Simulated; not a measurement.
# Run report: Zr₁₅CuO₃₂, single-point calculation (part 1 of 3)

System: Zr₁₅CuO₃₂ (defect cell, 48 atoms in the cell).
Method: DFT PBE, scalar-relativistic, plane waves, PAW, spin-polarised.

The structure derives from a Materials Project entry.

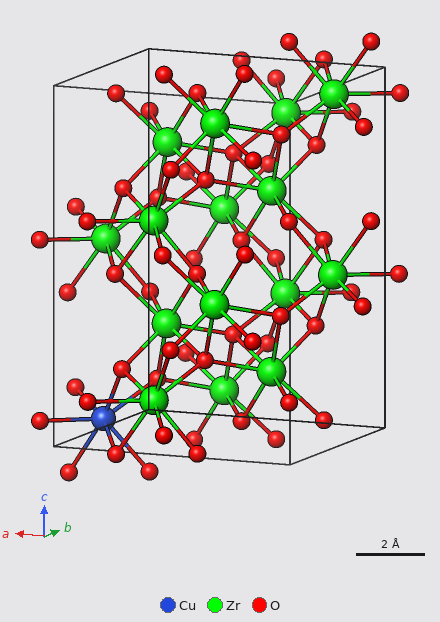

Fig. 1: The input geometry (ball-and-stick view of the cell of the calculation, seen at an oblique angle; bonded neighbours outside the cell are drawn too).

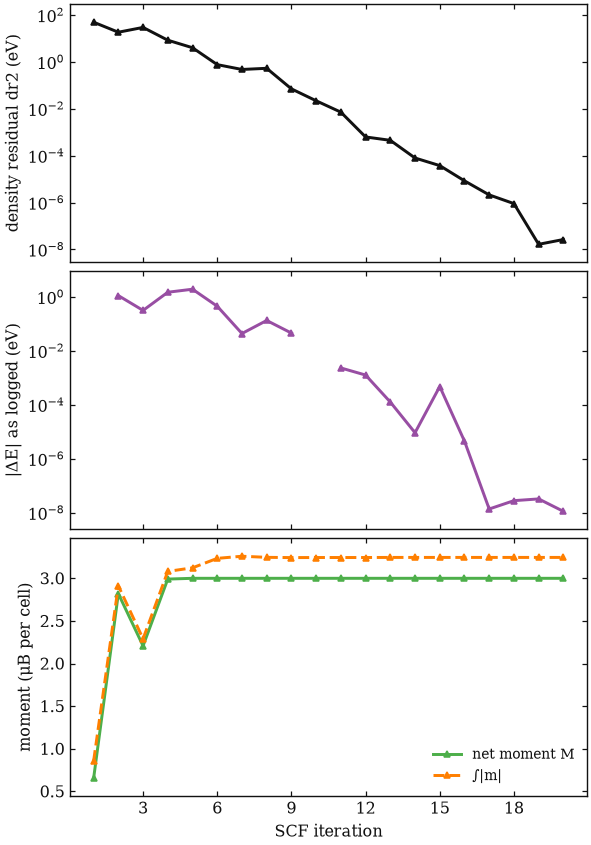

Fig. 2: Convergence of the self-consistent field: density residual dr2, size of the energy change and magnetic moment against the SCF iteration. The residual falls almost steadily, with no more than small rises. The net moment goes from 0.7 to 3.0 μB per cell.

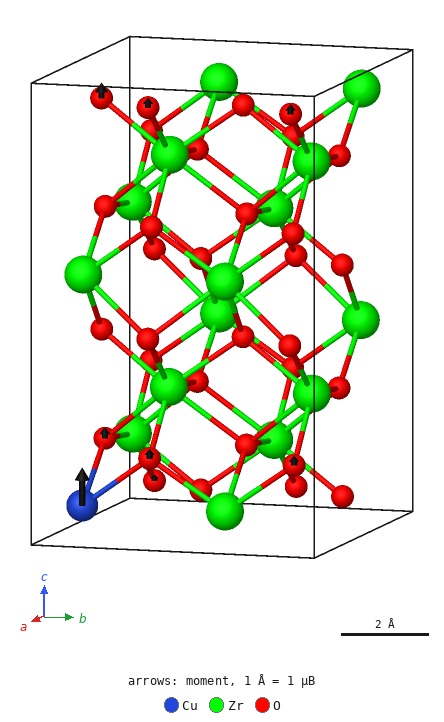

Fig. 3: Magnetic moments of the sites as black arrows (ball-and-stick view of the cell of the calculation, seen slightly off an axis); small moments hardly show. The run is collinear, so the axis drawn is arbitrary. Site moments: Cu1 (0.90 μB); O42 (0.37 μB); O29 (0.26 μB); O25, O27, O46, O48 (0.23 μB); O17 (0.15 μB). They are counted near the atoms and needn't add up to the moment of the cell. Atoms are counted from 1 in the order of the input.

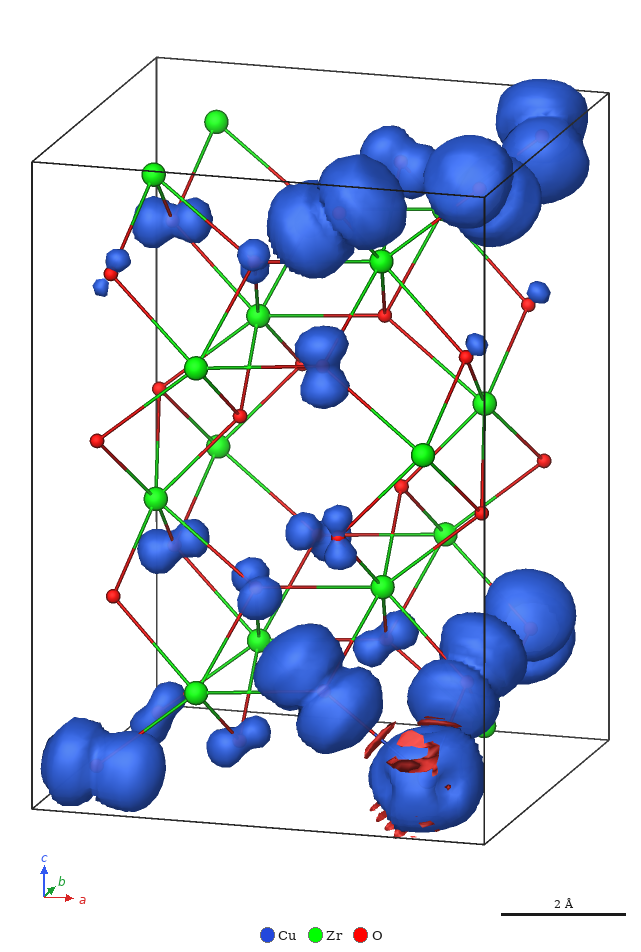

Fig. 4: Isosurfaces of the magnetisation density (up minus down) at +0.015 (blue) and −0.015 e/Å³ (red), seen slightly off an axis. Sticks mark near contacts. The outline is the calculation cell. The cell of the calculation (48 atoms) carries 3.0 μB net. The plotted fields are those of the smooth pseudo-waves, so they aren't physical inside the PAW spheres.

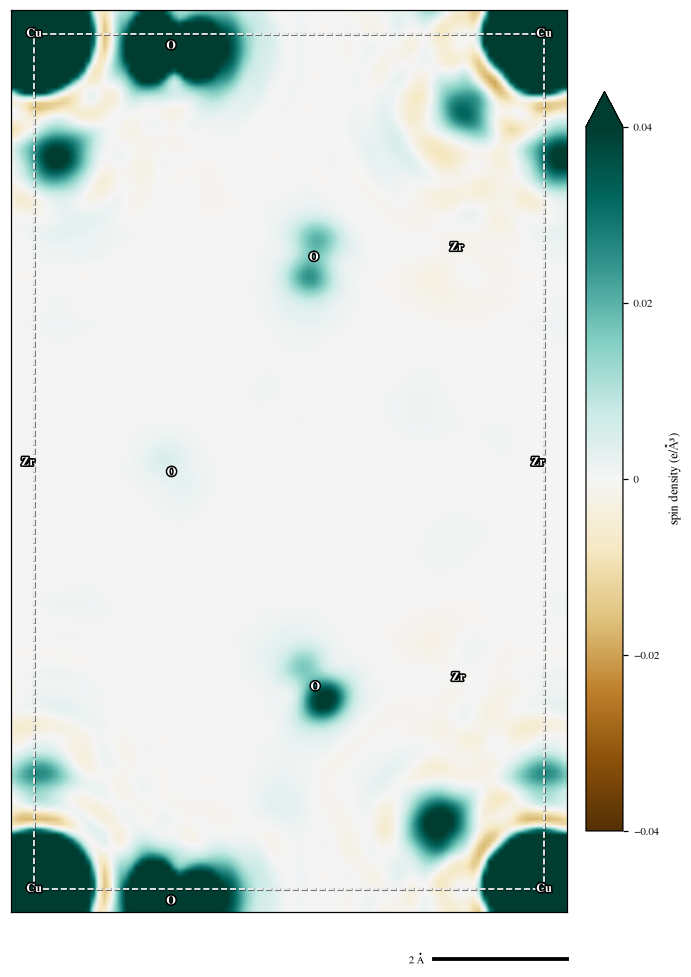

Fig. 5: Spin density on the (011̄) plane of the calculation cell. The section cuts through Cu, Zr and O sites. The cell of the calculation (48 atoms) carries 3.0 μB net.

These pictures come from the run below.

### Input file
```yaml
crystal:
  lattice:
    - [7.666092, 0.0, 0.0]
    - [0.0, 6.895578, 0.0]
    - [0.0, 0.0, 10.851681]
  atoms:
    - { symbol: Cu, position: [0.8396298341, 0.124843831, 0.0728672621], spin: 0.9 }
    - { symbol: Zr, position: [0.829745537, 0.1250740511, 0.5720962467] }
    - { symbol: Zr, position: [0.827200073, 0.6248051514, 0.0729510332] }
    - { symbol: Zr, position: [0.8285511435, 0.625102397, 0.5709630419] }
    - { symbol: Zr, position: [0.3283112892, 0.1252039779, 0.1770649452] }
    - { symbol: Zr, position: [0.3281607074, 0.1250517437, 0.6788074941] }
    - { symbol: Zr, position: [0.3297740536, 0.6250890512, 0.1774906005] }
    - { symbol: Zr, position: [0.3281224054, 0.625050649, 0.6791010273] }
    - { symbol: Zr, position: [0.6723059459, 0.3723596247, 0.3197480661] }
    - { symbol: Zr, position: [0.6692646281, 0.3745026984, 0.8224059087] }
    - { symbol: Zr, position: [0.6723792294, 0.8776937639, 0.31964865] }
    - { symbol: Zr, position: [0.6692477805, 0.8756148801, 0.8224269542] }
    - { symbol: Zr, position: [0.1704323808, 0.3746585504, 0.4281779976] }
    - { symbol: Zr, position: [0.1661235755, 0.3732300012, 0.9290786171] }
    - { symbol: Zr, position: [0.1704696566, 0.8755357812, 0.4282122913] }
    - { symbol: Zr, position: [0.1661867976, 0.877068169, 0.9292056594] }
    - { symbol: O, position: [0.1083963433, 0.1249790604, 0.0526921236], spin: 0.15 }
    - { symbol: O, position: [0.1092914535, 0.1250169549, 0.5546736415] }
    - { symbol: O, position: [0.1075774446, 0.6251627309, 0.0542587406] }
    - { symbol: O, position: [0.1093288451, 0.6251261964, 0.5542841167] }
    - { symbol: O, position: [0.3555294736, 0.3750232784, 0.0646647456] }
    - { symbol: O, position: [0.3565459103, 0.3751431212, 0.5660698814] }
    - { symbol: O, position: [0.3555143307, 0.8752698189, 0.0647046678] }
    - { symbol: O, position: [0.3566075324, 0.8749745652, 0.5661427263] }
    - { symbol: O, position: [0.8597868455, 0.369854512, 0.1836695395], spin: 0.23 }
    - { symbol: O, position: [0.8561759386, 0.3750244837, 0.6847465184] }
    - { symbol: O, position: [0.8598570008, 0.8803413591, 0.1836882357], spin: 0.23 }
    - { symbol: O, position: [0.8561853751, 0.875155157, 0.6847294104] }
    - { symbol: O, position: [0.6107661482, 0.1250892814, 0.1953292294], spin: 0.26 }
    - { symbol: O, position: [0.6081244612, 0.1250609924, 0.6973373933] }
    - { symbol: O, position: [0.6113289225, 0.6251322223, 0.1949515028] }
    - { symbol: O, position: [0.6078132684, 0.6251888276, 0.6951881485] }
    - { symbol: O, position: [0.3911405891, 0.3750523348, 0.3033180972] }
    - { symbol: O, position: [0.3885584392, 0.3742395132, 0.805988264] }
    - { symbol: O, position: [0.3910946008, 0.8752629858, 0.3033633851] }
    - { symbol: O, position: [0.3885292369, 0.8758479264, 0.8060750851] }
    - { symbol: O, position: [0.1449763286, 0.1251856866, 0.3165435214] }
    - { symbol: O, position: [0.1399144791, 0.1250532791, 0.8143699384] }
    - { symbol: O, position: [0.1429657708, 0.6250585131, 0.3146518131] }
    - { symbol: O, position: [0.138716044, 0.6249235258, 0.8156643214] }
    - { symbol: O, position: [0.6421798702, 0.1250189762, 0.4347989682] }
    - { symbol: O, position: [0.6447178886, 0.1251325186, 0.9356939044], spin: 0.37 }
    - { symbol: O, position: [0.6446155032, 0.6250171964, 0.4327905371] }
    - { symbol: O, position: [0.6430701419, 0.6250259243, 0.934156503] }
    - { symbol: O, position: [0.8908183602, 0.3743563688, 0.4455737533] }
    - { symbol: O, position: [0.8862070307, 0.3734790872, 0.9464667612], spin: 0.23 }
    - { symbol: O, position: [0.8908685738, 0.8757221234, 0.4454817904] }
    - { symbol: O, position: [0.8860748414, 0.877093875, 0.9466105648], spin: 0.23 }
magnetization:
  spin_polarized: true
basis:
  ecutwfc: 420
  fft_grid_basis: typed
kpoints:
  mp_grid: { grid: [2, 2, 1] }
hamiltonian:
  xc: pbe
  pseudopotentials: { kind: paw }
scf:
  occupations: { method: gaussian, width: 0.05 }
output:
  forces: true
  stress: false
  eigenvalues: true
  bader: true
  write_density: true
  volumetric_format: npy
  populations: true
```

Launched with:
```bash
dft run input.yaml --threads 4 --pin off --max-ram 10240MiB --backend cpu --events-out ev --progress --plain --runs-dir out
```

### The program's output
```
Engine: dft, x86_64-unknown-linux-gnu
Pseudopotentials: kind: paw
Pseudopotential: Cu, paw, valence charge 19, recommended cutoff 420 eV (normal), Cu.paw
Pseudopotential: Zr, paw, valence charge 12, recommended cutoff 420 eV (normal), Zr.paw
Pseudopotential: O, paw, valence charge 6, recommended cutoff 420 eV (normal), O.paw
Functional definition: PBE
  parameter kappa = 0.804
  parameter beta = 0.06672455060314922
  exchange = pbe_x(kappa = kappa, mu = beta*pi^2/3)
  correlation = pbe_c(beta = beta)
Crystal: 48 atoms, lattice volume = 573.643 Å³
Basis set: ecut = 420 eV, 11187 PW (Γ), exchange–correlation on 108×96×150 points (8 copies of the dense FFT grid, shifted against one another)
Bands: 245, of which v1, the nominal top of the filled ones, is band 196 counted from 1 (195 counted from 0)
Symmetry: 1 space group operations
Space group: P1 (ITA 1), of the structure as read, at distance tolerance 8.3e-5 Å
Magnetic group: BNS 1.1 (UNI 1), of the structure as read, at distance tolerance 8.3e-5 Å
k-points: 4
Non-local potential: Cu, projectors of the file, l = 0: 3, l = 1: 2, l = 2: 3, l = 3: 1
Non-local potential: Zr, projectors of the file, l = 0: 3, l = 1: 2, l = 2: 2, l = 3: 2
Non-local potential: O, projectors of the file, l = 0: 2, l = 1: 2, l = 2: 1
PAW form: soft (Blöchl's): semilocal exchange-correlation on the pseudo side does not see the compensation charge
PAW one-centre angular grid: Cu, 590 points (default); XC on 64 Gauss nodes
PAW one-centre angular grid: Zr, 590 points (default); XC on 64 Gauss nodes
PAW one-centre angular grid: O, 110 points (default); XC on 64 Gauss nodes
Initial density: superposition of atomic densities (chi_scale 0.1, normalization cell, long waves kept (reshape's long-wave potential 0.22 eV rms))
Starting moments: Σ|m| = 2.6 μB on 8 of 48 sites
Initial wavefunctions: pseudopotential atomic-orbital guess
Functional: x = pbe(κ = 0.804, μ = 0.2195149727645171), c = pbe(β = 0.06672455060314922)
```

Timing: the run behind this (48 atoms in its input) needed 3.4 min of wall time on 4 threads of Intel Xeon Platinum 8259CL (Skylake/Cascade Lake), with a peak memory of 3.1 GiB. The host was shared, so the time is rough. The program was a development build.
